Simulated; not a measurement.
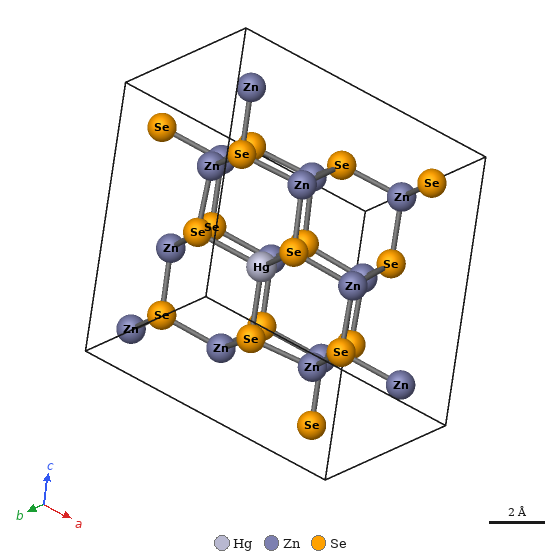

View from a general direction, drawn as a ball-and-stick model. The supercell is drawn as a box. The host is ZnSe, in a cell of 32 sites, and the cell carries a charge of +1.

**Name the defect and give its surroundings.**

Mercury on a zinc site (a substitutional impurity). It is bonded to four Se in a tetrahedral arrangement at about 2.7 Å.

Method used: unnamed code, DFT PBE, scalar-relativistic, plane waves, PAW. It ran with a cutoff energy of 420 eV, a 2×2×2 sampling of the Brillouin zone, Gaussian smearing of 0.01 eV, collinear spins.

**Is there a net spin in the supercell?**

Yes, 1.0 μB in the cell.

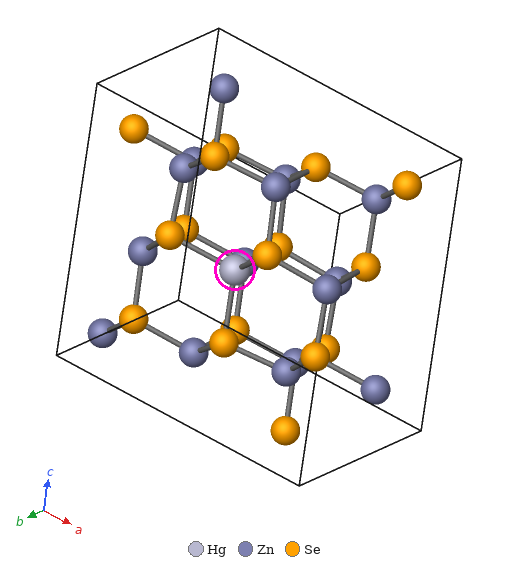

The same cell with a ring at the defect's site.

The atoms were relaxed in the host's cell with DFT PBE, scalar-relativistic, plane waves, PAW.

Run time: the PBE relaxation behind this (32 atoms in its input) took 65 s (wall time) on 4 threads of Intel Xeon 6975P-C (Granite Rapids), with a peak memory of 4 GiB. The machine was shared, and the program was a development build.
